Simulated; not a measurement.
# Band-structure calculation, with input and output: Cr2FeS4 (part 2 of 2)

Continued. System: Cr2FeS4 (14 atoms in the cell). Method: DFT PBE+U, scalar-relativistic, plane waves, PAW, Ueff = 3.7 eV on Cr d; Ueff = 4 eV on Fe d, spin-polarised; cutoff 420 eV, 4×4×4 k-mesh, Gaussian smearing of 0.05 eV, collinear spins. The structure derives from an entry of the Crystallography Open Database.

Geometry of the input (Å; fractional positions):
```
0.0000  5.0890  5.0997
5.0997  0.0000  5.0997
5.0997  5.0890  0.0000
Cr 0.1254  0.1250  0.1246
Cr 0.6250  0.1246  0.1250
Cr 0.1250  0.1254  0.6250
Cr 0.1246  0.6250  0.1254
Fe 0.7500  0.7500  0.7500
Fe 0.5000  0.5000  0.5000
S  0.8860  0.8864  0.8853
S  0.9077  0.3640  0.3636
S  0.8864  0.8860  0.3423
S  0.3640  0.9077  0.3647
S  0.3423  0.8853  0.8864
S  0.3647  0.3636  0.3640
S  0.8853  0.3423  0.8860
S  0.3636  0.3647  0.9077
```

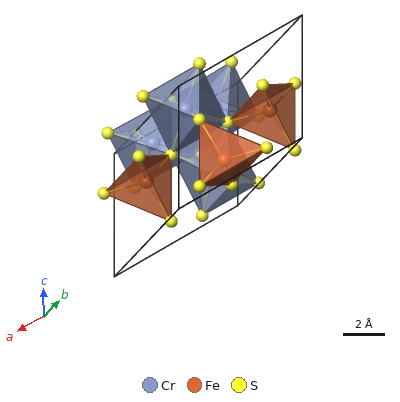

*The input geometry (polyhedral view of the reduced cell, seen at an oblique angle; polyhedra are completed across the faces of the cell).*

**Output, continued**
```
  k-point 0 ↑: bands = ["-77.5726", "-77.5725", "-64.9510", "-64.9501", "-64.9501", "-64.9501", "-44.0618", "-44.0618", "-43.5137", "-43.5137", "-43.5092", "-43.5092", "-36.3047", "-36.2921", "-36.2917", "-36.2917", "-36.2860", "-36.2852", "-36.2811", "-36.2811", "-36.2799", "-36.2799", "-36.2793", "-36.2793", "-5.5564", "-4.2614", "-3.9389", "-3.9371", "-3.9371", "-3.8829", "-3.8829", "-3.8820", "1.4646", "2.2558", "2.2558", "2.2669", "2.9339", "3.5521", "3.6454", "3.6562", "3.6691", "4.3195", "4.3259", "4.3259", "4.6921", "4.6921", "4.6932", "5.1184", "5.2385", "5.3279", "5.4715", "5.4766", "5.4766", "5.4871", "5.4899", "5.4899", "5.6162", "5.6361", "5.6361", "5.7307", "5.7314", "5.7314", "6.1438", "6.2507", "6.3514", "6.3514", "6.3543", "7.2413", "7.2907", "7.2907", "9.1001", "9.2701", "9.2701", "9.3556", "9.6835", "10.2113", "10.2124", "10.2124", "10.5492", "10.5953", "10.6485", "10.6485", "10.7077", "10.8166", "11.1439", "11.1439", "12.4022", "12.4449", "12.7787", "12.9672", "12.9672", "13.4954", "13.5048", "13.5048", "14.2866", "15.4109", "15.4202", "15.5414", "15.5414", "15.5596", "16.4342", "16.4409", "16.4409", "16.7662", "16.7697", "17.4629", "17.4651", "17.4651", "19.7921", "19.9496", "19.9496", "19.9542", "20.8347", "20.9850", "21.0180", "21.3035", "21.6666", "21.6775", "21.6813", "21.6813", "21.6854", "22.0118", "22.0118"]
  k-point 1 ↑: bands = ["-77.5726", "-77.5726", "-64.9508", "-64.9500", "-64.9500", "-64.9499", "-44.0618", "-44.0618", "-43.5137", "-43.5137", "-43.5093", "-43.5093", "-36.3030", "-36.2918", "-36.2912", "-36.2909", "-36.2857", "-36.2849", "-36.2829", "-36.2817", "-36.2809", "-36.2804", "-36.2797", "-36.2794", "-5.4121", "-4.4076", "-4.0558", "-3.9626", "-3.9621", "-3.8773", "-3.8666", "-3.8664", "1.7421", "2.4582", "2.4597", "2.5672", "3.0081", "3.5182", "3.5701", "3.6112", "3.6260", "4.2074", "4.3949", "4.3987", "4.6396", "4.6521", "4.6571", "4.7580", "5.0094", "5.0397", "5.1227", "5.1938", "5.4231", "5.4560", "5.5344", "5.5467", "5.6104", "5.6410", "5.6576", "5.9205", "5.9437", "5.9925", "6.0105", "6.1088", "6.4315", "6.4994", "6.5101", "6.7761", "7.3432", "7.4253", "9.1091", "9.1598", "9.2591", "9.4135", "9.6102", "9.9134", "9.9348", "9.9933", "10.2312", "10.2834", "10.4639", "10.4927", "10.6833", "10.7784", "11.1564", "11.3251", "12.8633", "13.1440", "13.2440", "13.3246", "13.4328", "13.8765", "14.2539", "14.2587", "14.7058", "15.3968", "15.4020", "15.4062", "15.8788", "15.8820", "16.4262", "16.4297", "16.8058", "17.0728", "17.0864", "17.0877", "17.7344", "17.7388", "19.0575", "19.1740", "19.3334", "19.3372", "19.7820", "19.8025", "19.8460", "20.3034", "20.3154", "20.8240", "20.8313", "21.3164", "21.4119", "21.5087", "21.5194"]
  k-point 2 ↑: bands = ["-77.5726", "-77.5726", "-64.9507", "-64.9499", "-64.9499", "-64.9495", "-44.0618", "-44.0618", "-43.5137", "-43.5137", "-43.5093", "-43.5093", "-36.3009", "-36.2915", "-36.2905", "-36.2901", "-36.2853", "-36.2842", "-36.2839", "-36.2835", "-36.2831", "-36.2806", "-36.2798", "-36.2794", "-5.1599", "-4.7222", "-4.0585", "-3.9806", "-3.9804", "-3.9200", "-3.8571", "-3.8565", "2.1507", "2.7678", "2.7839", "2.7984", "3.0384", "3.3426", "3.3473", "3.5823", "3.6049", "4.2180", "4.4105", "4.4143", "4.5377", "4.5576", "4.5890", "4.6141", "4.8923", "4.9549", "4.9568", "5.1810", "5.2146", "5.3325", "5.3854", "5.4406", "5.6268", "5.6364", "5.7940", "5.8222", "5.8765", "5.9411", "6.0802", "6.0992", "6.4589", "6.6505", "6.6555", "6.7054", "7.3205", "7.5687", "9.0461", "9.1111", "9.3530", "9.3882", "9.4148", "9.6825", "9.7045", "9.7762", "10.1212", "10.1841", "10.2620", "10.2771", "10.5752", "10.7704", "11.2304", "11.4159", "13.0048", "13.5486", "13.9297", "14.1175", "14.1754", "14.3296", "14.3538", "14.6693", "15.3329", "15.5515", "15.5517", "16.0027", "16.1926", "16.2007", "16.3924", "17.2678", "17.2693", "17.5909", "17.8278", "17.8373", "18.0612", "18.0687", "18.1099", "18.1185", "18.1283", "18.1486", "18.3986", "18.6243", "18.6481", "18.7797", "18.7869", "19.8300", "20.1156", "20.1247", "20.5006", "20.5178", "21.4802"]
  k-point 12 ↓: bands = ["-81.6494", "-81.6494", "-61.7174", "-61.7174", "-61.7166", "-61.7166", "-48.7229", "-48.7229", "-47.1600", "-47.1600", "-47.1499", "-47.1498", "-33.1138", "-33.1138", "-33.1035", "-33.1034", "-33.1022", "-33.1022", "-33.1011", "-33.1011", "-33.1011", "-33.1011", "-33.0980", "-33.0979", "-5.0193", "-5.0193", "-4.2979", "-4.2939", "-4.2772", "-4.2772", "-3.9453", "-3.9407", "1.8127", "1.8127", "1.9897", "1.9897", "1.9972", "2.1663", "2.4279", "2.6258", "3.3715", "3.3715", "3.6443", "3.6443", "4.2275", "4.2640", "4.2640", "4.2692", "4.8024", "4.8024", "5.0694", "5.0966", "5.1295", "5.1295", "5.2946", "5.3159", "5.5911", "5.5911", "6.1515", "6.1515", "6.3956", "6.4444", "6.6875", "6.7253", "6.8273", "6.8540", "10.7551", "10.7551", "10.8140", "10.8280", "10.9845", "10.9845", "11.5804", "11.5804", "11.7587", "11.7632", "11.7664", "11.7664", "11.8282", "11.8282", "11.9686", "11.9754", "12.0868", "12.0967", "12.1255", "12.1287", "13.8746", "13.8746", "14.6104", "14.6104", "14.9764", "15.0206", "15.2716", "15.2732", "16.0295", "16.0295", "16.1736", "16.3725", "16.3725", "16.3764", "17.1621", "17.2228", "17.3993", "17.3993", "17.4636", "17.4636", "17.5683", "17.5756", "17.6260", "17.6793", "17.7098", "17.7098", "18.0761", "18.0761", "18.5325", "18.5325", "19.0778", "19.1710", "19.4113", "19.4154", "19.6672", "19.6802", "19.9425"]
Occupation matrices written to [file]
--- Löwdin populations: 14 sites ---
  site symbol       q [e]    m [muB]
     0     Cr     13.1771     3.3621
     1     Cr     13.1771     3.3621
     2     Cr     13.1771     3.3621
     3     Cr     13.1771     3.3621
     4     Fe     14.9259    -3.6432
     5     Fe     14.9259    -3.6432
     6      S      6.5744    -0.2822
     7      S      6.5744    -0.2822
     8      S      6.5744    -0.2822
     9      S      6.5744    -0.2822
    10      S      6.5744    -0.2822
    11      S      6.5744    -0.2822
    12      S      6.5744    -0.2822
    13      S      6.5744    -0.2822
  spilling = 0.006213 (of n_electrons = 136.000000)
--- Occupation matrices: 6 shells (run DFT+U table (all-electron-ortho-atomic); ε = 2.44e-3) ---
  Cr0 d_3D: site group C2 (2)
  Cr0 d_3D up     Tr n = 3.9760  λ = 0.506 0.508 0.986 0.988 0.988  [2× x2-y2 0.50 (Eg 1.00) A(0.50) | 3× xz 0.33 (T2g 1.00) A(0.67)]
  Cr0 d_3D dn     Tr n = 0.6649  λ = 0.052 0.052 0.054 0.253 0.253  [3× yz 0.33 (T2g 1.00) A(0.67) | 2× z2 0.50 (Eg 1.00) A(0.50)]
  Cr1 d_3D: site group C2 (2)
  Cr1 d_3D up     Tr n = 3.9760  λ = 0.506 0.508 0.986 0.988 0.988  [2× x2-y2 0.50 (Eg 1.00) A(0.50) | 3× xz 0.33 (T2g 1.00) A(0.67)]
  Cr1 d_3D dn     Tr n = 0.6649  λ = 0.052 0.052 0.054 0.253 0.253  [3× yz 0.33 (T2g 1.00) A(0.67) | 2× z2 0.50 (Eg 1.00) A(0.50)]
  Cr2 d_3D: site group C2 (2)
  Cr2 d_3D up     Tr n = 3.9760  λ = 0.506 0.508 0.986 0.988 0.988  [2× x2-y2 0.50 (Eg 1.00) A(0.50) | 3× xz 0.33 (T2g 1.00) A(0.67)]
  Cr2 d_3D dn     Tr n = 0.6649  λ = 0.052 0.052 0.054 0.253 0.253  [3× yz 0.33 (T2g 1.00) A(0.67) | 2× z2 0.50 (Eg 1.00) A(0.50)]
  Cr3 d_3D: site group C2 (2)
  Cr3 d_3D up     Tr n = 3.9760  λ = 0.506 0.508 0.986 0.988 0.988  [2× x2-y2 0.50 (Eg 1.00) A(0.50) | 3× xz 0.33 (T2g 1.00) A(0.67)]
  Cr3 d_3D dn     Tr n = 0.6649  λ = 0.052 0.052 0.054 0.253 0.253  [3× yz 0.33 (T2g 1.00) A(0.67) | 2× z2 0.50 (Eg 1.00) A(0.50)]
  Fe4 d_3D: site group D2 (222)
  Fe4 d_3D up     Tr n = 1.3233  λ = 0.042 0.081 0.115 0.117 0.969  [x2-y2 0.75 (E 1.00) A(1.00) | yz 1.00 (T2 1.00) B2(1.00) | 2× xz 0.50 (T2 1.00) B1(0.50) | z2 0.75 (E 1.00) A(1.00)]
  Fe4 d_3D dn     Tr n = 4.9693  λ = 0.992 0.993 0.993 0.994 0.997  [4× xz 0.25 (T2 0.75) A(0.25) | x2-y2 0.76 (E 1.00) A(1.00)]
  Fe5 d_3D: site group D2 (222)
  Fe5 d_3D up     Tr n = 1.3233  λ = 0.042 0.081 0.115 0.117 0.969  [z2 1.00 (E 1.00) A(1.00) | xy 1.00 (T2 1.00) B2(1.00) | 2× xz 0.50 (T2 1.00) B1(0.50) | x2-y2 1.00 (E 1.00) A(1.00)]
  Fe5 d_3D dn     Tr n = 4.9693  λ = 0.992 0.993 0.993 0.994 0.997  [4× xz 0.25 (T2 0.75) A(0.25) | z2 1.00 (E 1.00) A(1.00)]
  Tr n, λ and their labels are of the run-group-symmetrised matrices; stabiliser: 8 of 16 elements of G0×{1,Θ} (closed), max defect 2.1e-15 at τ = 5.2e-4
```

**File populations.tsv**
```
# site	symbol	l	j	q_up	q_dn
# orbitals = lowdin
# n_electrons = 136.000000
# spilling = 0.006213
# projection_atom_Cr: [Ne] 3s2 3p6 3d5 4s1
# projection_atom_Fe: [Ne] 3s2 3p6 3d6 4s2
# projection_atom_S: [Ne] 3s2 3p4
0	Cr	0_3S	-	0.997145	0.997458
0	Cr	0_4S	-	0.293679	0.241593
0	Cr	1_3P	-	2.997919	2.998643
0	Cr	2_3D	-	3.980812	0.669801
1	Cr	0_3S	-	0.997145	0.997458
1	Cr	0_4S	-	0.293679	0.241593
1	Cr	1_3P	-	2.997919	2.998643
1	Cr	2_3D	-	3.980812	0.669801
2	Cr	0_3S	-	0.997145	0.997458
2	Cr	0_4S	-	0.293679	0.241593
2	Cr	1_3P	-	2.997919	2.998643
2	Cr	2_3D	-	3.980812	0.669801
3	Cr	0_3S	-	0.997145	0.997458
3	Cr	0_4S	-	0.293679	0.241593
3	Cr	1_3P	-	2.997919	2.998643
3	Cr	2_3D	-	3.980812	0.669801
4	Fe	0_3S	-	0.996853	0.996483
4	Fe	0_4S	-	0.287693	0.316904
4	Fe	1_3P	-	2.998356	2.999195
4	Fe	2_3D	-	1.358480	4.971955
5	Fe	0_3S	-	0.996853	0.996483
5	Fe	0_4S	-	0.287693	0.316904
5	Fe	1_3P	-	2.998356	2.999195
5	Fe	2_3D	-	1.358480	4.971955
6	S	0_3S	-	0.872811	0.887808
6	S	1_3P	-	2.273281	2.540478
7	S	0_3S	-	0.872811	0.887808
7	S	1_3P	-	2.273281	2.540478
8	S	0_3S	-	0.872811	0.887808
8	S	1_3P	-	2.273281	2.540478
9	S	0_3S	-	0.872811	0.887808
9	S	1_3P	-	2.273281	2.540478
10	S	0_3S	-	0.872811	0.887808
10	S	1_3P	-	2.273281	2.540478
11	S	0_3S	-	0.872811	0.887808
11	S	1_3P	-	2.273281	2.540478
12	S	0_3S	-	0.872811	0.887808
12	S	1_3P	-	2.273281	2.540478
13	S	0_3S	-	0.872811	0.887808
13	S	1_3P	-	2.273281	2.540478
```

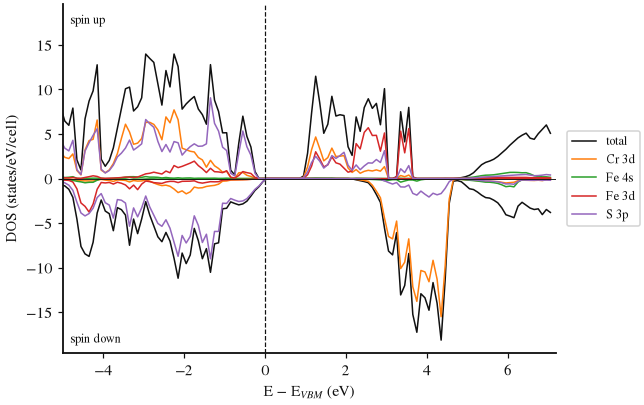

*Density of states (projected on Löwdin-orthogonalised atomic shells), with energies from the valence-band top.*

There is a gap of 0.90 eV on the k-point mesh.

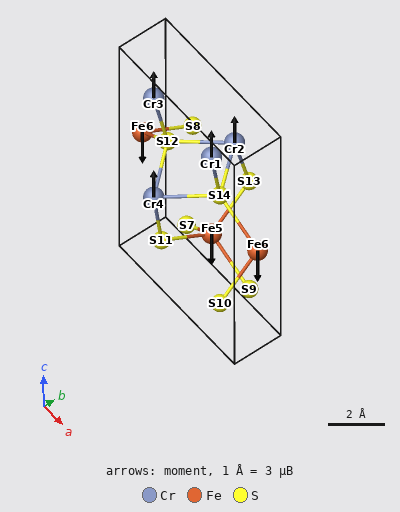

*Magnetic moments of the sites as black arrows (ball-and-stick view of the reduced cell, seen slightly off an axis; atoms are numbered from 1 in the order of the input); small moments hardly show. The run is collinear, so the axis drawn is arbitrary.*

Site moments: Fe5, Fe6 (−3.46 μB); all 4 Cr atoms (2.95 μB); all 8 S atoms (−0.17 μB). They are counted near the atoms and needn't add up to the moment of the cell.

Run time: the run behind this (14 atoms in its input, 3 SCF iterations) took 2.7 min (wall time) on 8 threads of AMD EPYC 7R43 (Zen 3), with a peak memory of 4.8 GiB. Launch command: `dft run input.yaml --threads 8 --pin off --max-ram 22528MiB --backend cpu --events-out ev --progress --plain --runs-dir out`. The host was shared, and the program was a development build.
